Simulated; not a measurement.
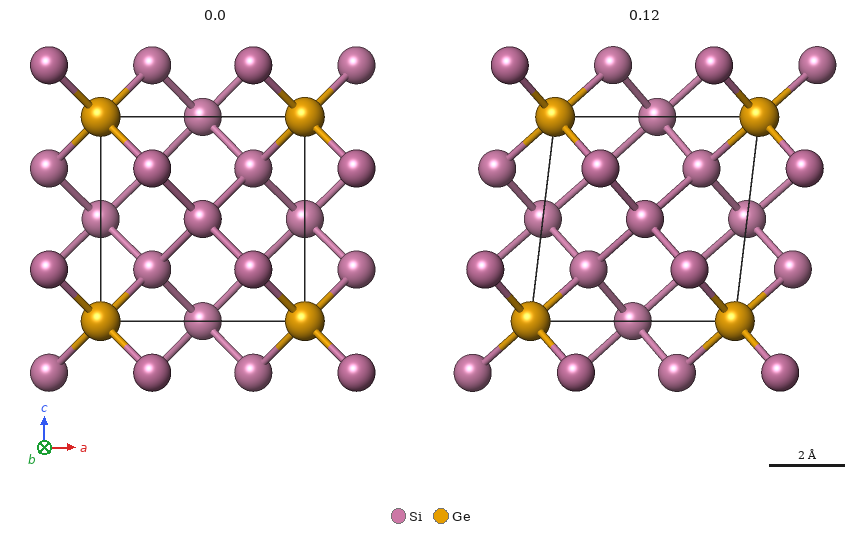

Solid Si₇Ge (set up in P-43m), under shear of c along a (cell held, atoms relaxed), with energies (extrapolated to zero smearing) counted from the relaxed crystal, which is the row at zero. The picture shows the first and the last member. The picture is a ball-and-stick view of the cell of the calculation, seen along the b axis.

Computed with an electronic-structure code: DFT PBEsol, scalar-relativistic, plane waves, PAW. Set-up: plane-wave cutoff 420 eV; k-point mesh 8 × 8 × 8; occupations gaussian; smearing width 0.01 eV; no spin polarisation; atoms relaxed in a fixed cell; force threshold 0.008 eV/Å.

```csv
strain,energy (meV/atom),a (Å),c (Å)
0.0,0.00,5.459,5.459
0.02,1.84,5.459,5.460
0.04,7.35,5.459,5.464
0.06,16.42,5.459,5.469
0.08,?,?,?
0.12,62.77,5.459,5.498
```

Fill in the missing row.

Answer. A parabola through three neighbouring rows (0.04, 0.06, 0.12) gives, with Lagrange weights, (−0.5000)(7.35) + (1.3333)(16.42) + (0.1667)(62.77) = 28.68 meV/atom. The calculation gives 28.94 meV/atom (a = 5.459 Å, c = 5.477 Å). The estimate is 0.26 meV/atom too low. From the first member to the last: Ge–Si 2.388 → 2.433 Å, Si–Si 2.356 → 2.398 Å, Si–Si 2.356 → 2.325 Å.

The whole series:

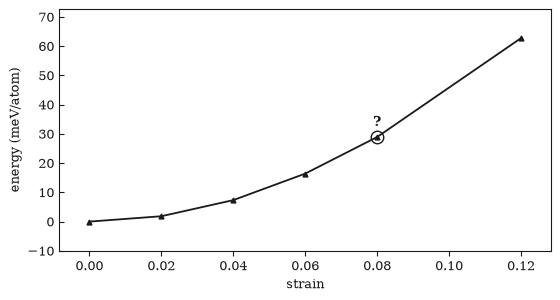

Whether another phase lies lower wasn't checked.

Wall times with 8 atoms in the input, where recorded: PBEsol single point, 13 s on 2 threads of Arm Neoverse V1; PBEsol relaxation (5 runs), 2 to 2.3 min each on 2 threads of Arm Neoverse V2. Launch command: `dft run input.yaml --threads 2 --pin off --max-ram 5120MiB --backend cpu --events-out ev --progress --plain --runs-dir out`. Each time covers all that its run computed. The hosts were shared, so the times are rough. The program was a development build.
